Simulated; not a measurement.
# TiCl3: one candidate of a structure search

Aim: relax a trial structure of TiCl3 and see where it ends.

Program: an electronic-structure code. Level of theory: DFT PBE, scalar-relativistic, plane waves, PAW. These are calculated values, not measurements.

## 1. Starting point

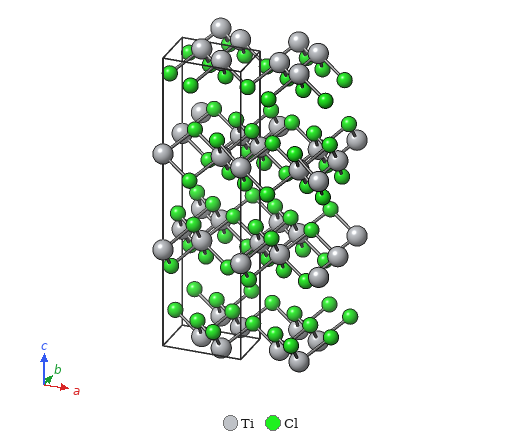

Start, viewed slightly off an axis; titanium light grey, chlorine green. 2×2×1 cells are drawn. The cell drawn here is the conventional one.

As a file:

```cif
data_structure
_symmetry_space_group_name_H-M 'P 1'
_symmetry_Int_Tables_number 1
_cell_length_a 6.8581
_cell_length_b 6.8581
_cell_length_c 6.8581
_cell_angle_alpha 53.307
_cell_angle_beta 53.307
_cell_angle_gamma 53.307
_cell_volume 192.34
loop_
_atom_site_label
_atom_site_type_symbol
_atom_site_fract_x
_atom_site_fract_y
_atom_site_fract_z
_atom_site_occupancy
Ti1 Ti 0.33339 0.33339 0.33339 1
Ti2 Ti 0.66661 0.66661 0.66661 1
Cl1 Cl 0.72330 0.43390 0.07830 1
Cl2 Cl 0.07830 0.72330 0.43390 1
Cl3 Cl 0.43390 0.07830 0.72330 1
Cl4 Cl 0.27670 0.56610 0.92170 1
Cl5 Cl 0.92170 0.27670 0.56610 1
Cl6 Cl 0.56610 0.92170 0.27670 1
```

The start is a polymorph listed in a database, not an invented cell.

## 2. Probe: one point on a coarse mesh

The input, input.yaml:

```yaml
crystal:
  lattice:
    - [3.07650114, 1.77621876, 5.86633015]
    - [-3.07650114, 1.77621876, 5.86633015]
    - [0.0, -3.55243752, 5.86633015]
  atoms:
    - { symbol: Ti, position: [0.33339, 0.33339, 0.33339], spin: 1.0 }
    - { symbol: Ti, position: [0.66661, 0.66661, 0.66661], spin: 1.0 }
    - { symbol: Cl, position: [0.72330001, 0.4339, 0.0783] }
    - { symbol: Cl, position: [0.0783, 0.72330001, 0.4339] }
    - { symbol: Cl, position: [0.4339, 0.0783, 0.72330001] }
    - { symbol: Cl, position: [0.27669999, 0.5661, 0.9217] }
    - { symbol: Cl, position: [0.9217, 0.27669999, 0.5661] }
    - { symbol: Cl, position: [0.5661, 0.9217, 0.27669999] }
basis:
  ecutwfc: 420
kpoints:
  mp_grid: { grid: [3, 3, 3] }
hamiltonian:
  xc: pbe
scf:
  occupations: { method: gaussian, width: 0.1 }
  lower_state_search: "off"
output:
  forces: true
  stress: true
  eigenvalues: true
  populations: true
magnetization:
  spin_polarized: true
```

Launch:

```
dft run input.yaml --threads 1 --pin off --max-ram 2560MiB --backend cpu --events-out ev --progress --plain --runs-dir out
```

What it wrote, shortened:

```text
Warning: RAYON_NUM_THREADS=1 ignored (pool sized by the plan → 1); use --threads N
[...]
Pseudopotentials: kind: paw
Pseudopotential: Ti, paw, valence charge 12, recommended cutoff 420 eV (normal), Ti.paw
Pseudopotential: Cl, paw, valence charge 7, recommended cutoff 420 eV (normal), Cl.paw
Functional definition: PBE
[...]
Crystal: 8 atoms, lattice volume = 192.341 Å³
Basis set: ecut = 420 eV, 3787 PW (Γ), exchange–correlation on 96×96×96 points (8 copies of the dense FFT grid, shifted against one another)
Bands: 42, of which v1, the nominal top of the filled ones, is band 33 counted from 1 (32 counted from 0)
Symmetry: 6 space group operations
Space group: R-3 (ITA 148), of the structure as read, at distance tolerance 5.8e-5 Å
[...]
  atom   6  Cl    -0.04807575    -0.00736366    -0.03694799
  atom   7  Cl     0.03041499    -0.03795299    -0.03694799
  atom   8  Cl     0.01766076     0.04531665    -0.03694799
[...]
--- Stress (GPa, compression-positive) ---
        0.450426      -0.000000      -0.000000
        0.000000       0.450426      -0.000000
       -0.000000      -0.000000       1.744534
  P = ⅓ Tr σ = 0.8818 GPa (8.818 kbar)
--- Band table (eV; the first three rows and the last of 12) ---
[...]
--- Löwdin populations: 8 sites ---
  site symbol       q [e]    m [muB]
     0     Ti     11.0370     1.0112
     1     Ti     11.0370     1.0112
     2     Cl      7.2733    -0.0106
     3     Cl      7.2733    -0.0106
     4     Cl      7.2733    -0.0106
     5     Cl      7.2733    -0.0106
     6     Cl      7.2733    -0.0106
     7     Cl      7.2733    -0.0106
  spilling = 0.004337 (of n_electrons = 66.000000)
```

Wall time 7.2 s (1 thread of Intel Xeon 6975P-C (Granite Rapids), shared host); peak memory 0.53 GiB.

Per atom:

```tsv
atom	moment in the atom's sphere (μB)	Löwdin electrons
Ti1	0.78	11.04
Ti2	0.78	11.04
Cl3	0.00	7.27
Cl4	0.00	7.27
Cl5	0.00	7.27
Cl6	0.00	7.27
Cl7	0.00	7.27
Cl8	0.00	7.27
```

The Löwdin counts miss 0.29 of the 66 electrons, which the atomic orbitals do not span, so they are no charges.

Read-out: pressure 0.9 GPa, largest force 0.06 eV/Å, gap on this mesh none (metal). The relaxation goes to the converged mesh at once.

[end of part 1 of 4]
